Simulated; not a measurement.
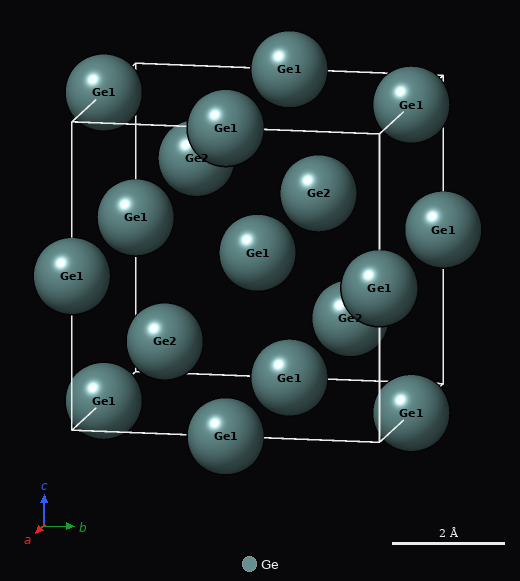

This is solid Ge (set up in Fd-3m). The picture is a spheres-only view of the conventional cell (4 times the calculation's cell), seen slightly off an axis. Lengths and directions refer to the drawn axes.

All numbers below come from an electronic-structure code, DFT, PBEsol, PAW with the program's default frozen-core files, scalar-relativistic. Settings: plane-wave cutoff 420 eV; k-point mesh 11 × 11 × 11; occupations fermi dirac; smearing width 0.05 eV; no spin polarisation.

Change: The cell is strained by 0.0 % along c and +2.0 % across it (volume +4.0 %), the atoms keeping their fractional coordinates. No relaxation follows.

Question: What is the effect?

Answer: Near-neighbour distances before and after: Ge–Ge 2.450 → 2.483 Å. The space group (tolerance 0.01 Å) goes from Fd-3m (No. 227) to I4_1/amd (No. 141). The energy rises by 5.1 meV per atom. Pressure: 0.7 GPa before, −1.9 GPa after. The principal stresses (compression positive) are −1.0 GPa along c and −2.3 GPa across it. All forces vanish by symmetry.

The changed structure in the same view:

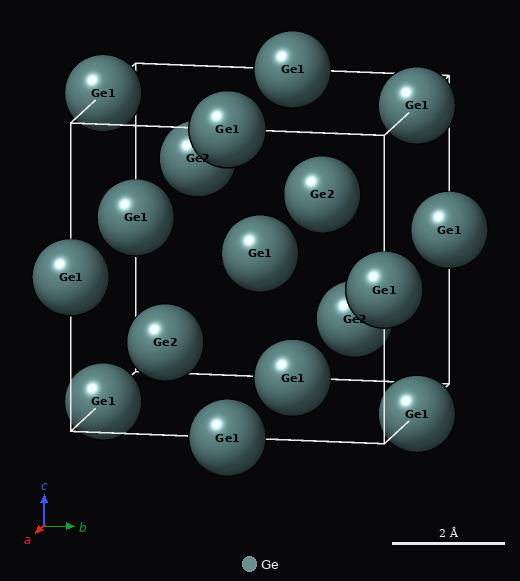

Of two timed runs behind this (inputs of 2 atoms), the shorter needed 6.4 s of wall time and the longer 23 s, on one thread of Intel Xeon Platinum 8488C (Sapphire Rapids). Launch command: `dft run input.yaml --threads 1 --pin off --max-ram 3072MiB --backend cpu --events-out ev --progress --plain --runs-dir out`. The hosts were shared with other jobs. The program was a development build.
